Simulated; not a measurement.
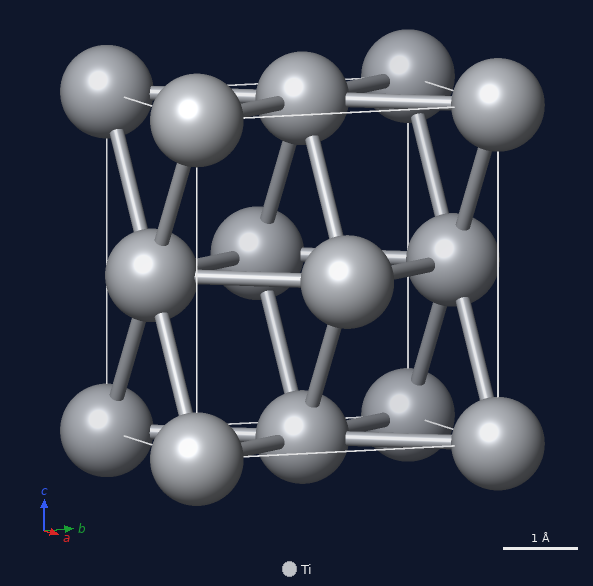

The crystal in a ball-and-stick representation, seen slightly off an axis. The conventional unit cell is drawn as a box.

The cell measures a = 3.281 Å, b = 4.407 Å, c = 4.639 Å, α = 90.00°, β = 90.00°, γ = 90.00°.

Counted as bonded: Ti–Ti up to 3.08 Å (cut-off distances).

Q: How many atoms are there in one cell?

A: 4 (titanium), counting shared atoms by their share.

Q: Identify the space group.

A: Fmmm (No. 69), with Ti on 4a.

Q: Is the bonded network molecular, chain-like, layered or three-dimensional?

A: The bonds build a three-dimensional framework.

Origin of the cell: a structure based on an entry of the Crystallography Open Database. It was relaxed with DFT PBEsol, scalar-relativistic, plane waves, PAW under a constraint or pressure on the cell, so some stress remains.

Run time: the PBEsol cell relaxation behind this took 15 s of wall time on one thread (processor not recorded). The program was a development build.
